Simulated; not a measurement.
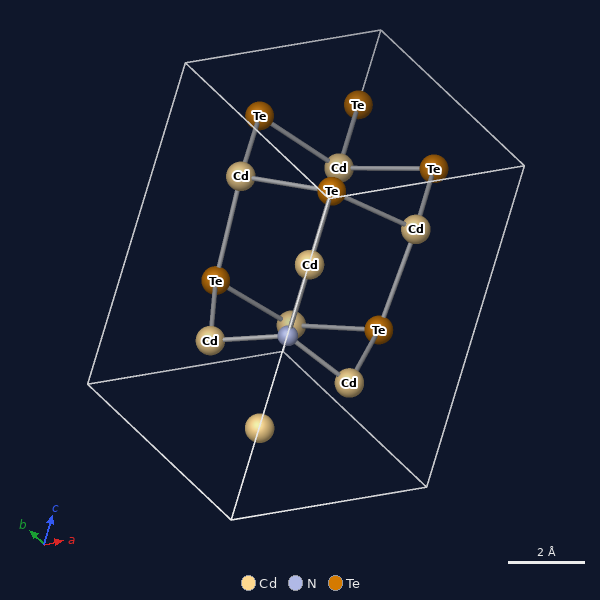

An orthographic ball-and-stick view of the structure, from a general direction. One supercell is framed, with atoms on its boundary repeated. The host is CdTe, in a cell of 16 sites, and the cell is neutral.

Question: How does this supercell depart from the perfect host?

Answer: Nitrogen on a tellurium site (a substitutional impurity). It is bonded to three Cd in a trigonal planar arrangement at about 2.2 Å.

Level of theory and settings: DFT PBE, scalar-relativistic, plane waves, PAW, 420 eV cutoff, a 3×3×3 mesh of k-points, Gaussian smearing of 0.01 eV, collinear spins.

Question: Is the defect magnetic?

Answer: Yes, a net moment of 1.0 μB per cell in this solution.

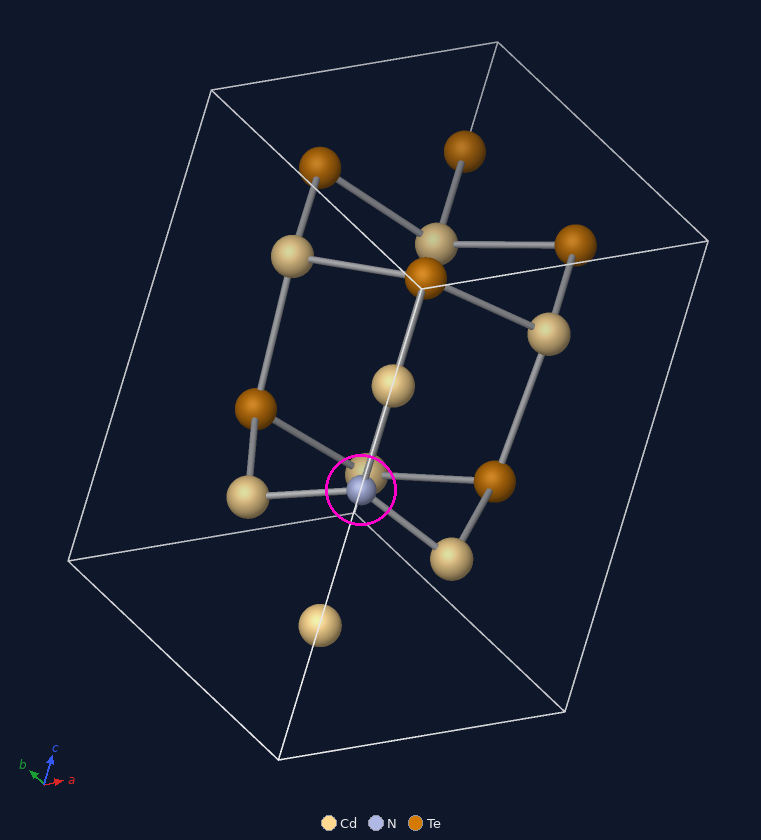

The same cell with a ring at the defect's site.

The atoms were relaxed in the host's cell with DFT PBE, scalar-relativistic, plane waves, PAW.

The PBE relaxation behind this (16 atoms in its input) needed 21 min on 4 threads of Intel Xeon 6975P-C (Granite Rapids), with a peak memory of 3.4 GiB. The machine was shared with other jobs. The program was a development build.
